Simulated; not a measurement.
# AlAs (P6_3mc): reference runs

Reference runs on AlAs: the cell as given and a disturbed copy.

Everything below comes from runs of the program. Logs are shortened: lines on timing, memory, paths and dates and some standing lists are left out, and cuts for length are marked.

## 1. Starting point

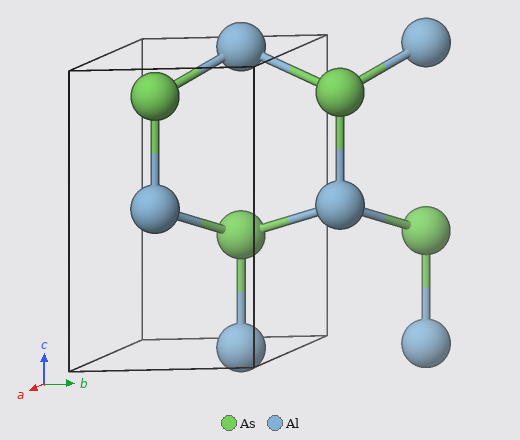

The structure, seen slightly off an axis (arsenic green, aluminium light blue).

Measurements of this composition are mostly on another form, of space group No. 216.

## 2. Single point, PBE

File input.yaml:

```yaml
crystal:
  lattice:
    - [4.002394052, 0.0, 0.0]
    - [-2.001197026, 3.466174925, 0.0]
    - [0.0, 0.0, 6.577805]
  atoms:
    - { symbol: As, position: [0.6666666667, 0.3333333333, 0.875317] }
    - { symbol: As, position: [0.3333333333, 0.6666666667, 0.375317] }
    - { symbol: Al, position: [0.6666666667, 0.3333333333, 0.500683] }
    - { symbol: Al, position: [0.3333333333, 0.6666666667, 0.000683] }
hamiltonian:
  xc: pbe
  pseudopotentials: { kind: paw }
kpoints:
  mp_grid: { grid: [8, 8, 4] }
scf:
  occupations: { method: fermi_dirac, width: 0.05 }
output:
  forces: true
  stress: true
  eigenvalues: true
```

Potentials or basis: built-in PAW.

The run is started by

```
$ dft run input.yaml --threads 2 --pin off --max-ram 5120MiB --backend cpu --events-out ev --progress --plain --runs-dir out
```

What it wrote:

```text
Warning: RAYON_NUM_THREADS=2 ignored (pool sized by the plan → 2); use --threads N
Engine: dft, x86_64-unknown-linux-gnu
Pseudopotentials: kind: paw
Pseudopotential: As, paw, valence charge 15, recommended cutoff 420 eV (normal), As.paw
Pseudopotential: Al, paw, valence charge 3, recommended cutoff 420 eV (normal), Al.paw
Functional definition: PBE
  parameter kappa = 0.804
  parameter beta = 0.06672455060314922
  exchange = pbe_x(kappa = kappa, mu = beta*pi^2/3)
  correlation = pbe_c(beta = beta)
Crystal: 4 atoms, lattice volume = 91.254 Å³
Basis set: ecut = 420 eV, 1785 PW (Γ), exchange–correlation on 54×54×90 points (8 copies of the dense FFT grid, shifted against one another)
Bands: 22, of which v1, the nominal top of the filled ones, is band 18 counted from 1 (17 counted from 0)
Symmetry: 12 space group operations
Space group: P63mc (ITA 186), of the structure as read, at distance tolerance 4.5e-5 Å
k-points: 30 of 256 (time reversal used)
Non-local potential: As, projectors of the file, l = 0: 2, l = 1: 2, l = 2: 3, l = 3: 1
Non-local potential: Al, projectors of the file, l = 0: 2, l = 1: 2, l = 2: 1
PAW form: soft (Blöchl's): semilocal exchange-correlation on the pseudo side does not see the compensation charge
PAW one-centre angular grid: As, 590 points (default); XC on 64 Gauss nodes
PAW one-centre angular grid: Al, 110 points (default); XC on 64 Gauss nodes
Initial density: superposition of atomic densities (neutral atoms: chi_scale 0, normalization atom), corrected by the library's trained network
Initial wavefunctions: pseudopotential atomic-orbital guess
Functional: x = pbe(κ = 0.804, μ = 0.2195149727645171), c = pbe(β = 0.06672455060314922)
SCF iter   1: F=—  HF=-10789.191918 eV  |F-HF|=—  |Δ(HF+E_count)|=         —  Δρ=1.35e-3  dr2=2.98e-3  ethr=1.77e-3  ⟨swp⟩=6.1  Hψ=3232  notcnv=0
preconditioner: auto → Resta (q_TF=auto, 2.337 Å⁻¹)  ε∞=4.4  [insulator: Δε(μ)=1.734 eV  Ē_g=8.379 eV  σ=0.050 eV  W_gap=1.00  n_scr=22 (ndim 8)  ℏωp=15.5 eV  f_vac=0.018  D(μ)=0.00/eV (n_scr^D=0)  ε∞_Penn≈4.4]
SCF iter   2: F=—  HF=-10789.190926 eV  |F-HF|=—  |Δ(HF+E_count)|=   9.93e-4  Δρ=7.18e-4  dr2=8.49e-4  ethr=8.28e-6  ⟨swp⟩=1.4  Hψ=937  notcnv=0
SCF iter   3: F=—  HF=-10789.190923 eV  |F-HF|=—  |Δ(HF+E_count)|=   2.71e-6  Δρ=1.60e-4  dr2=2.98e-5  ethr=2.36e-6  ⟨swp⟩=2.0  Hψ=898  notcnv=0
SCF iter   4: F=—  HF=-10789.190849 eV  |F-HF|=—  |Δ(HF+E_count)|=   7.40e-5  Δρ=7.68e-5  dr2=1.04e-5  ethr=8.29e-8  ⟨swp⟩=2.0  Hψ=1200  notcnv=0
SCF iter   5: F=—  HF=-10789.190848 eV  |F-HF|=—  |Δ(HF+E_count)|=   7.03e-7  Δρ=2.96e-5  dr2=1.40e-6  ethr=2.88e-8  ⟨swp⟩=2.0  Hψ=1200  notcnv=0
SCF iter   6: F=-10789.190849 eV  HF=-10789.190849 eV  |F-HF|=9.30e-8  |Δ(HF+E_count)|=   9.15e-7  Δρ=5.94e-6  dr2=4.48e-8  ethr=2.78e-10  ⟨swp⟩=3.0  Hψ=2683  notcnv=0
SCF 1 converged in 6 iterations: F = -10789.190849 eV  dr2 = 4.48e-8
SCF converged after 6 iterations
Free energy (F): -10789.190849 eV
Harris-Foulkes:  -10789.190849 eV  (|F-HF|=9.30e-8)
Internal energy: -10789.190849 eV  (E = F + TS)
E sigma→0 (E₀):  -10789.190849 eV
Fermi energy:    7.260095 eV
--- Per-component energies (eV) ---
  E_band       = -534.723105
  E_kinetic    = 253.310394
  E_local      = -4240.253619  (includes V_loc(G=0)·N_el)
  E_nonlocal   = -1319.943544
  E_hartree    = 2266.874075
  E_xc         = -238.087336
  E_vxc        = -216.739962  (∫ρ·V_xc dr)
  E_paw        = -4606.127243  (= ΣΔE_a)
  E_vpaw       = 455.155359  (= ΣTr[D̂ρ^β])
  E_aug_tail   = 0.000012  (compensation charges beyond the density's cutoff)
  E_ewald      = -2904.963588
  E_smearing   = -0.000000  (= −TS)
  E_closure    = -0.000000  (closes the sum)
  Σ components = -10789.190849   (vs F -10789.190849, Δ=0.00e0)
--- Forces (eV/Å), atoms counted from 1 ---
  atom   1  As     0.00000000     0.00000000    -0.01010787
  atom   2  As    -0.00000000    -0.00000000    -0.01010787
  atom   3  Al    -0.00000000     0.00000000     0.01010292
  atom   4  Al     0.00000000    -0.00000000     0.01010292
  max |Σ_I F_I| component: 9.88e-6 eV/Å
--- Stress (GPa, compression-positive) ---
        2.111682       0.000000       0.000000
       -0.000000       2.111682       0.000000
        0.000000       0.000000       2.077364
  P = ⅓ Tr σ = 2.1002 GPa (21.002 kbar)
--- Band table (eV; the first three rows and the last of 30) ---
  k-point 0: bands = ["-28.0664", "-28.0661", "-28.0639", "-28.0639", "-28.0634", "-28.0634", "-28.0543", "-28.0543", "-28.0537", "-28.0537", "-5.5392", "-4.1379", "0.7565", "5.4316", "5.4316", "6.2768", "6.3999", "6.3999", "8.1886", "8.4215", "10.3889", "10.3889"]
  k-point 1: bands = ["-28.0663", "-28.0661", "-28.0638", "-28.0638", "-28.0635", "-28.0635", "-28.0542", "-28.0542", "-28.0537", "-28.0537", "-5.3876", "-4.4261", "1.3816", "4.8474", "5.5496", "5.5496", "6.2277", "6.2277", "8.3940", "9.3591", "10.5287", "10.5287"]
  k-point 2: bands = ["-28.0662", "-28.0662", "-28.0637", "-28.0637", "-28.0637", "-28.0637", "-28.0540", "-28.0540", "-28.0540", "-28.0540", "-4.9676", "-4.9676", "2.9081", "2.9081", "5.8625", "5.8625", "5.8625", "5.8625", "8.9575", "8.9575", "10.9670", "10.9670"]
  k-point 29: bands = ["-28.0656", "-28.0656", "-28.0635", "-28.0635", "-28.0632", "-28.0632", "-28.0539", "-28.0539", "-28.0536", "-28.0536", "-3.7341", "-3.7341", "1.0214", "1.0214", "3.1557", "3.1557", "5.0532", "5.0532", "9.0780", "9.0780", "11.0977", "11.0977"]
```

It took 3.2 s on 2 threads of Intel Xeon at 2.70GHz, shared host; peak memory 0.36 GiB.

Results:

```
Free energy            : -10789.1908 eV
Pressure               : 2.1 GPa
Largest force          : 0.010 eV/Å
Band gap on the k mesh : 1.75 eV, indirect (least direct gap 1.79 eV)
```

Forces in eV/Å, atoms in the order of the input:
```
As   0.000  0.000 -0.010
As   0.000  0.000 -0.010
Al   0.000  0.000  0.010
Al   0.000  0.000  0.010
```

## 3. Single point, PBE (atoms moved at random, drawn with an rms of 0.05 Å)

File input.yaml:

```yaml
crystal:
  lattice:
    - [4.002394052, 0.0, 0.0]
    - [-2.001197026, 3.466174925, 0.0]
    - [0.0, 0.0, 6.577805]
  atoms:
    - { symbol: As, position: [0.671652, 0.339325, 0.867755] }
    - { symbol: As, position: [0.32765, 0.670142, 0.375892] }
    - { symbol: Al, position: [0.662427, 0.323832, 0.507375] }
    - { symbol: Al, position: [0.330109, 0.65858, 0.000393] }
hamiltonian:
  xc: pbe
  pseudopotentials: { kind: paw }
kpoints:
  mp_grid: { grid: [8, 8, 4] }
scf:
  occupations: { method: fermi_dirac, width: 0.05 }
output:
  forces: true
  stress: true
  eigenvalues: true
```

Potentials or basis: built-in PAW.

The run is started by

```
$ dft run input.yaml --threads 2 --pin off --max-ram 5120MiB --backend cpu --events-out ev --progress --plain --runs-dir out
```

Run time: 13 s. Hardware: 2 threads of Intel Xeon at 2.70GHz, shared host; peak memory 0.49 GiB.

It converged, with:

| Property | Result |
| --- | --- |
| Free energy | -10789.1289 eV |
| Pressure | 2.3 GPa |
| Largest force | 0.969 eV/Å |
| Band gap on the k mesh | 1.66 eV, indirect (least direct gap 1.72 eV) |

Forces in eV/Å, atoms in the order of the input:
```
As  -0.043 -0.385  0.888
As   0.248 -0.402 -0.023
Al  -0.231  0.393 -0.844
Al   0.025  0.394 -0.021
```

Stress tensor (GPa, compression positive):
```
 1.50  0.44 -0.19
 0.44  1.45  0.88
-0.19  0.88  3.87
```

Levels at points of the mesh, in eV from the valence-band top:
```csv
k point,band 16,band 17,band 18,band 19,band 20,band 21
"(0.00, 0.00, 0.00)",-0.40,-0.06,0.00,1.72,1.91,3.86
"(0.00, 0.00, -0.50)",-0.68,-0.54,-0.42,2.45,2.55,4.31
"(0.00, -0.50, 0.00)",-2.34,-2.26,-0.94,1.67,2.94,3.59
"(0.00, -0.50, -0.50)",-1.90,-1.83,-1.63,1.74,1.87,2.98
"(-0.50, 0.00, 0.00)",-2.33,-2.29,-0.92,1.69,2.98,3.67
"(-0.50, 0.00, -0.50)",-1.90,-1.74,-1.64,1.72,1.84,2.99
"(-0.50, -0.50, 0.00)",-2.34,-2.23,-0.96,1.66,2.91,3.53
"(-0.50, -0.50, -0.50)",-1.90,-1.80,-1.69,1.75,1.88,2.96
```

A k mesh can miss the band edges.
